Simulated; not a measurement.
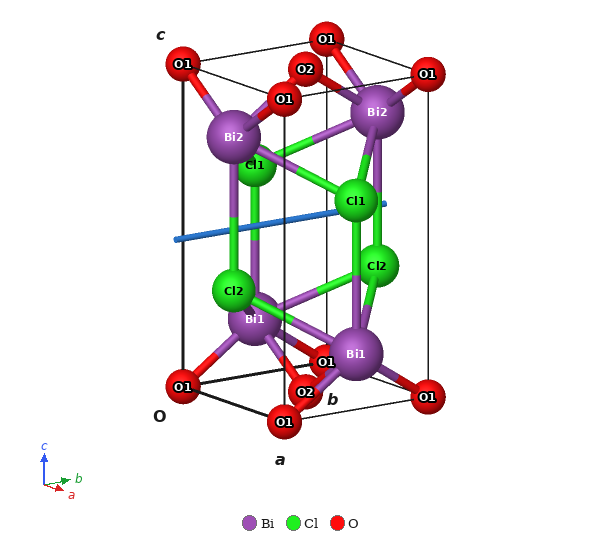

Crystal: BiClO, coordinates from a relaxation at fixed volume with DFT PBE, scalar-relativistic, plane waves, PAW. The coloured rod is the axis of a symmetry operation of the crystal. Geometry calculated from the standardised cell; symmetry tolerance 0.002 Å.

a = 3.907 Å, b = 3.907 Å, c = 7.395 Å, α = 90.00°, β = 90.00°, γ = 90.00°.

```csv
atom,x,y,z
Bi1,0.0000,0.5000,0.1718
Bi2,0.5000,0.0000,0.8282
Cl1,0.0000,0.5000,0.6475
Cl2,0.5000,0.0000,0.3525
O1,0.0000,0.0000,0.0000
O2,0.5000,0.5000,0.0000
```

Take the operation x, y, z → −x+1/2, y+1/2, −z+1.

### What kind of operation is it, and where does it lie?

It is a 2₁ screw rotation with translation (0, 1/2, 0), about the line along [0 1 0] through (1/4, 1/2, 1/2).

### Onto which atom does it carry each atom (up to whole multiples of a, b and c)?

Bi1 → Bi2, Bi2 → Bi1, Cl1 → Cl2, Cl2 → Cl1, O1 → O2, O2 → O1.

### What is the crystal's space group?

P4/nmm (No. 129, origin choice 1).

Time and hardware: the PBE fixed-volume relaxation behind this (6 atoms in its input) took 85 s of wall time on one thread of Arm Neoverse N1, with a peak memory of 0.47 GiB. The host was shared with other jobs. The program was a development build.
